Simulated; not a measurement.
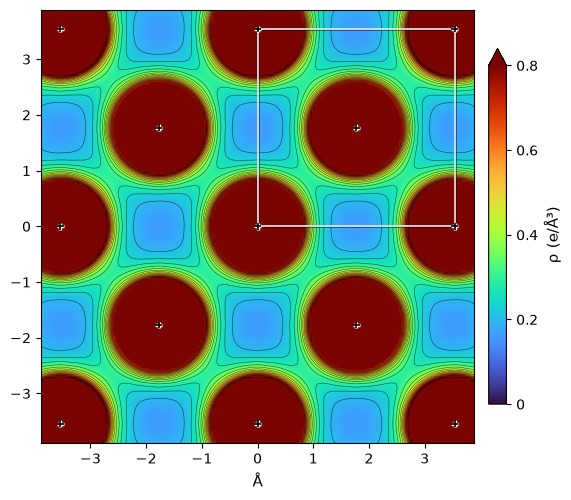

The valence charge density (pseudo) on a plane through atoms (crosses mark nuclei in the plane).

Method: DFT, PBEsol, PAW with the program's default frozen-core files, scalar-relativistic.

Candidates:
A. SnSe, a = 4.28 Å, b = 4.28 Å, c = 10.32 Å, α = 90.00°, β = 90.00°, γ = 120.00°. Space group R-3m; changed on purpose from its base cell (equal xy, yz and zx shear strains of -1 %, PAW files).
B. ZrN, a = 3.29 Å, b = 3.29 Å, c = 4.57 Å, α = 90.00°, β = 90.00°, γ = 90.00°. Space group I4/mmm; changed on purpose from its base cell (equal xx and yy strain of +2 %, PAW files); computed pressure about −12 GPa in this cell; computed without spin polarisation.
C. Cu, a = 3.54 Å, b = 3.54 Å, c = 3.54 Å, α = 90.00°, β = 90.00°, γ = 90.00°. Space group Fm-3m; computed pressure about 3 GPa in this cell; computed without spin polarisation.

Which system is this?

Candidate C: Cu on the (010) plane of the conventional cell, which holds Cu. Cu–Cu (2.50 Å): ρ is about 0.3 e/Å³ halfway.

Timing: 3 timed runs behind this took 4 to 5.1 s of wall time each, on one thread of Arm Neoverse V1 or Arm Neoverse V2. Launch command: `dft run input.yaml --threads 1 --pin off --max-ram 3072MiB --backend cpu --events-out ev --progress --plain --runs-dir out`. The hosts were shared with other jobs. The program was a development build.
